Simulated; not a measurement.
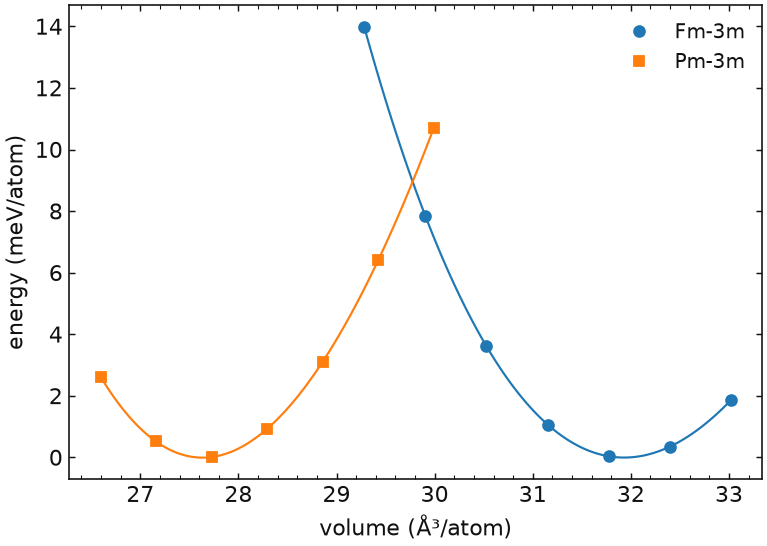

**Figure.** Energy against volume, with one curve for each structure, for KCl. Each energy curve has its own zero, so the curves don't rank the structures.

The fitted equilibrium volumes, smallest first, are Pm-3m 27.634, Fm-3m 31.931 Å³/atom. The fitted bulk moduli, smallest first, are Fm-3m 17.2, Pm-3m 20.0 GPa.

Calculation: plane-wave DFT, no spin polarisation; energies at scaled volumes of the given cell, shape and fractions fixed, counted from the fit's minimum, third-order Birch-Murnaghan fit. Level: HSE06.

- k mesh: 4×4×4
- occupations: Fermi–Dirac
- smearing width: 0.05 eV
- potentials: built-in PAW
- wave cutoff: 420 eV
- density cutoff: 1680 eV

Note: coarse k mesh (Fm-3m).

Of two timed runs behind this (HSE06 equation of state; inputs of 2 atoms), the shorter needed 34 s of wall time and the longer 68 s, on 2 threads of AMD EPYC 7R13 (Zen 3). The hosts were shared, and the program was a development build.
